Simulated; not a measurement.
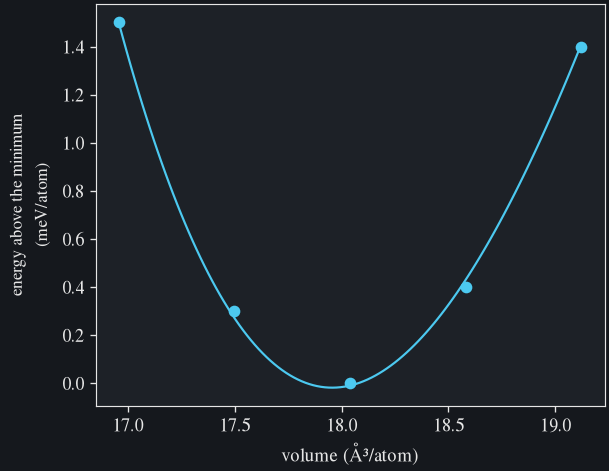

Plotted: energy above the minimum against volume.

Calculation: third-order Birch-Murnaghan fit to density functional energies at scaled volumes of the given relaxed cell, shape and atoms relaxed at each volume (as far as symmetry leaves them free); energies count from the fitted minimum; plane waves with PAW datasets, Γ-centred k mesh. Level: r2SCAN, no spin polarisation.

Q: For which of these solids was it computed?
A. YC₂, I4/mmm (No. 139)
B. TiO₂, P3_121 (No. 152)
C. TiAs, P6_3/mmc (No. 194)

A: B, TiO₂: energy above the minimum from 0.0 meV/atom to 1.5 meV/atom, V0 17.96 Å³/atom, B0 7.37 GPa. The others give: YC₂, energy above the minimum from 0.0 meV/atom to 89.6 meV/atom, V0 13.93 Å³/atom, B0 113 GPa; TiAs, energy above the minimum from 0.1 meV/atom to 120.1 meV/atom, V0 17.62 Å³/atom, B0 122 GPa.

For TiO₂, limits of the calculation: pressure derivative unusual.

Run times: 21 of the runs behind this (inputs of 3 to 9 atoms) took 66 s to 4.5 min of wall time each (median 2 min), on 1 to 2 threads of various AMD EPYC, Arm Neoverse and Intel Xeon processors. The hosts were shared, and the program was a development build.
